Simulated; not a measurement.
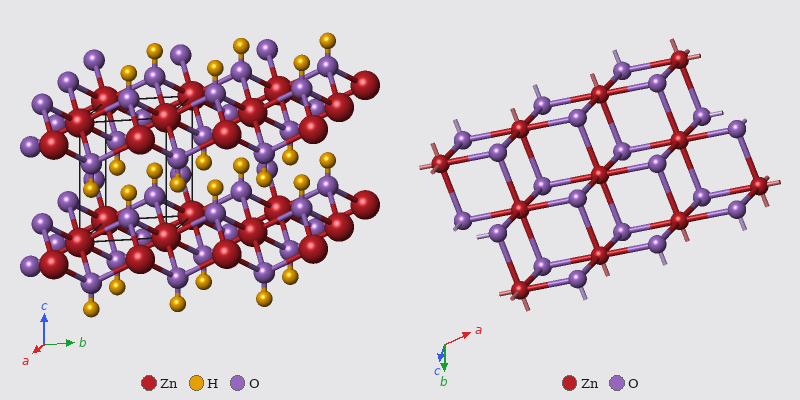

Left: the structure. Right: its underlying net. Nodes are coloured by element. One layer is drawn. Short stubs are edges that leave the cut-out.

The compound is ZnH₂O₂ (space group P-3m1, No. 164), taken as the input geometry of an electronic-structure calculation (not necessarily at equilibrium).

Bonds are taken as H–O below 1.1 Å and O–Zn below 2.4 Å. The graph is simplified in the usual way: terminal and isolated atoms are pruned, two-connected atoms become edges.

The result is a binodal (3,6)-connected, two-periodic (layers) net: O is a 3-connected node; Zn is a 6-connected node, in the ratio 2:1. H drops out. It is the kgd net, known from the layers of CdI2 (1T type). The layers lie parallel to (001).

| node | links | point symbol | coordination sequence |
| --- | --- | --- | --- |
| O | 3 | 4³ | 3 12 9 24 15 |
| Zn | 6 | 4⁶·6⁶·8³ | 6 6 18 12 30 |

Run time: the LDA single point behind this (5 atoms in its input) took 4.9 s on one thread (processor not recorded). The program was a development build.
